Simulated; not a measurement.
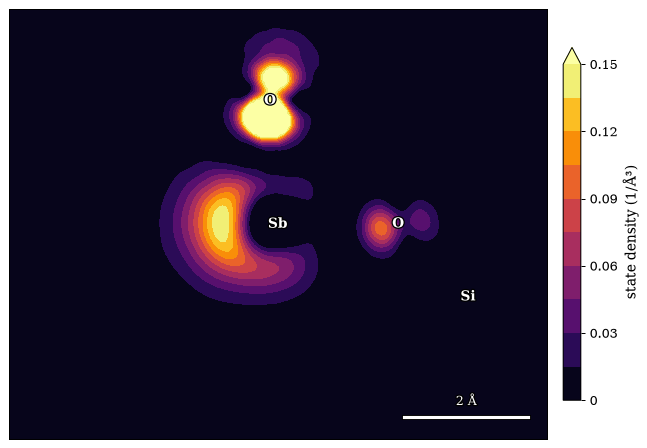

Sb on a silicon site in SiO2 (48-site supercell, relaxed). Density of the Kohn–Sham states between −0.44 and −0.29 eV from the Fermi level (set midway between the highest filled and lowest empty level), scaled to one electron: a map on a plane through the defect site (centre) and two of its neighbours; periodic copies of the defect may show near the edges.

Host space group I-42d; k mesh 2×2×2, Gaussian smearing of 0.05 eV; spin-polarised. The whole host distorts in the relaxation (its database cell isn't a minimum at this level), so more than the defect changes. The Sb atom has relaxed 0.4 Å away from where it was put; distances are from its end position. Periodic copies of the defect are only 9.5 Å apart, so its states may overlap. The defect started at one place with small seeded moments; other sites and spin states weren't tried.

These are results of DFT PBE, scalar-relativistic, plane waves, PAW, not measurements.

In a PAW calculation such maps are meaningful between the atoms, not at the nuclei.

Question: Is this a localised defect state, and where does it sit?

Answer: The state is localised: over 95 % of it stands above the even share that like atoms far from the site hold, and about 90 % lies on the five atoms within 2.1 Å of the site, out of 48. The largest shares are on the Sb atom at the site (30 %) and three O atoms 2.0 Å from the site (55 % together). Shares are sums over atomic cells sized by the Bader volumes. Projected on a minimal set of atomic orbitals, a measure other than the cells, its character is O 2p (55 %), Sb 5s (30 %) and Sb 5p (10 %). The window holds 1 spin-orbital, filled, all of one spin. The perfect supercell's gap on this k mesh is 6.0 eV (semilocal functionals narrow gaps, and a coarse mesh can miss the band edges).

Run times: 54 s (state densities), 7.6 s (perfect supercell) and 3.6 min (neutral defect), on 4 threads of Arm Neoverse V1, with other jobs on the host.
